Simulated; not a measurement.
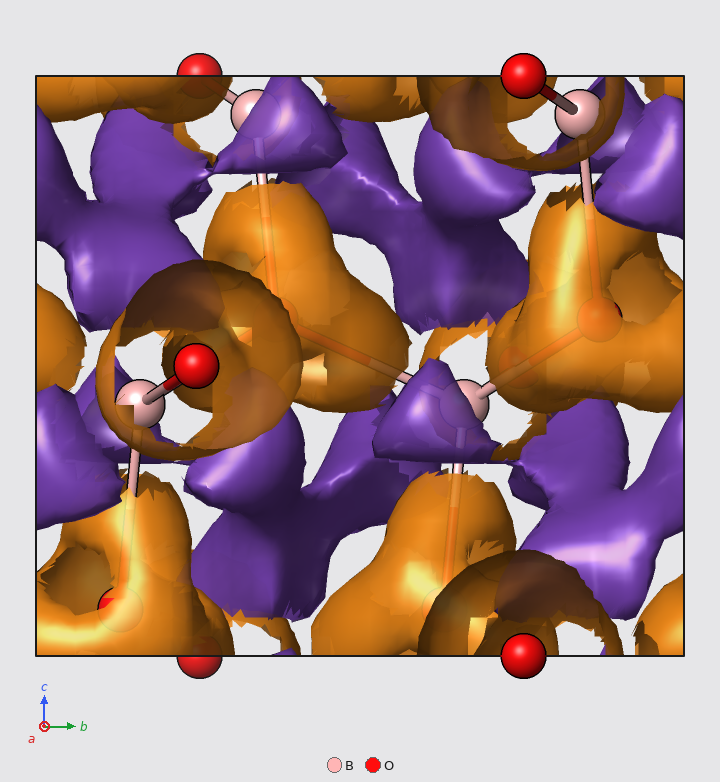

*B₂O₃. Deformation density (self-consistent density less superposed neutral spherical atoms): orange surfaces at +0.08 and purple ones at −0.08 e/Å³, in the conventional cell seen along the a axis (the regions close to the nuclei are left out). Cores are masked to 0.7 Å (B) and 0.6 Å (O).*

Space group Cmc2_1; not relaxed (largest force 0.3 eV/Å); the calculation finds a residual pressure of about −5 GPa at this fixed cell.

All numbers below come from an electronic-structure code, DFT LDA, scalar-relativistic, plane waves, PAW.

In a PAW calculation such maps are meaningful between the atoms, not at the nuclei.

**What does the deformation density say about the bonding?**

B–O (1.37 Å): Δρ is +0.53 e/Å³ at the midpoint (inside or at the edge of a masked core, so read it with care). Over the whole cell, outside the masked cores, the largest gain lies in the shortest B–O contact, between the masked cores, and the largest loss lies at the edge of the masked core of B. In all about 0.23 e an atom is rearranged against the free atoms. Bader charges: B +2.36 and O −1.57 e.

**Does the calculation give a gap?**

It is gapped, with a Kohn–Sham gap of 8.4 eV on the k-point mesh.

The run took 85 s on 2 threads of Arm Neoverse N1, on a shared host, peak memory 0.35 GiB.
